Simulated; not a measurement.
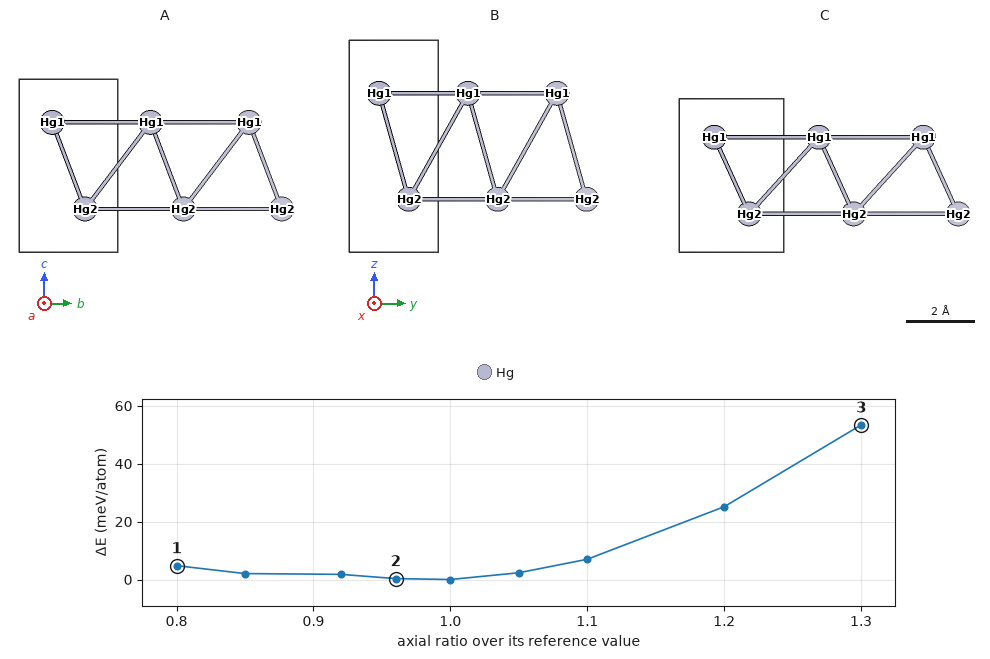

Crystalline Hg (P6_3/mmc): the ratio of the cell's length along z to its lengths across, counted as 1 for the reference, is changed at fixed volume (a c/a path), with the atoms kept at their fractional coordinates. x, y and z are the Cartesian axes of the input. The frames are shuffled; the numbered points of the plot belong to them. A ball-and-stick model of the cell of the calculation, repeated 2 × 3 × 1 with one cell outlined, seen along the a axis.

Computed with an electronic-structure code, DFT PBE+D3(BJ), scalar-relativistic, plane waves, PAW. (plane-wave cutoff 420 eV; k-point mesh 24 × 24 × 12; occupations gaussian; smearing width 0.15 eV; no spin polarisation). Energies (free energies at the smearing named) are counted from the relaxed crystal.

Question: Which frame belongs to which numbered point?

Answer: Point 1 is frame C (the relative ratio 0.80, 4.8 meV/atom); 2 is frame A (the relative ratio 0.96, 0.3 meV/atom); 3 is frame B (the relative ratio 1.30, 53.4 meV/atom). Of the computed points the lowest is at the relative ratio 1.00, 0.0 meV/atom. At the ends of the scan the energy is 4.8 meV/atom (0.80) and 53.4 meV/atom (1.30). The distortion keeps the space group P6_3/mmc. At the relative ratio 1.30 the cell of the drawing goes a 3.343 → 3.063 Å, b 3.343 → 3.063 Å, c 5.306 → 6.320 Å.

Timing: 9 of the runs behind this (PBE+D3(BJ) single point; inputs of 2 atoms) took 20 to 23 s of wall time each (median 21 s), on one thread of Arm Neoverse V1. Launch command: `dft run input.yaml --threads 1 --pin off --max-ram 2560MiB --backend cpu --events-out ev --progress --plain --runs-dir out`. The hosts were shared, so the times are rough. The program was a development build.
